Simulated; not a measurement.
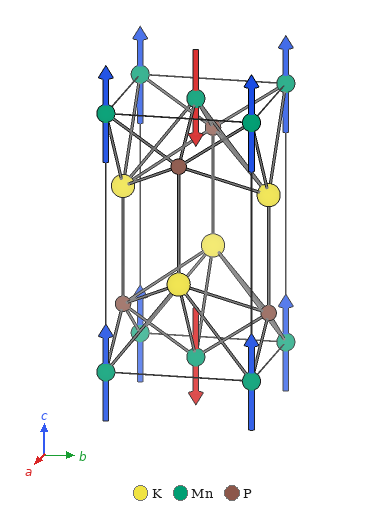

The crystal in a ball-and-stick representation, seen slightly off an axis. Thin lines show the simulation cell, with boundary atoms drawn in all their periodic places. Arrows are the site magnetic moments above 0.25 μB (those induced on non-metal atoms are left out); longer means larger, in their computed directions (spin part only); red points roughly along the largest moment (counted as +), blue roughly against it and purple across it.

This is the state reached for KMnP. Computational set-up: DFT, PAW plane waves, LDA, spin-orbit, wavefunction cutoff 420 eV, a 4×4×3 grid in reciprocal space, Fermi-Dirac smearing of 0.1 eV, spinor wavefunctions.

Q: What do the arrows say about the order?

A: Antiferromagnetic (within this cell). Site moments: 1 Mn +3.5 μB and 1 Mn −3.5 μB. The net spin moment of the whole cell is 0.0 μB.

Where the cell comes from: a structure as deposited in the Crystallography Open Database, scaled to 103.4 % of the listed volume. No relaxation was applied. An electronic-structure calculation with the program was run on it.

At this level of theory the cell isn't at rest (stretched, at -9 GPa and force components up to 1.6 eV/Å), so its distances can differ from those at equilibrium, the more so the softer the solid, and its magnetic state may change on relaxation.

Cost: the run behind this (6 atoms in its input) took 87 s (wall time) on 2 threads (processor not recorded). The program was a development build.
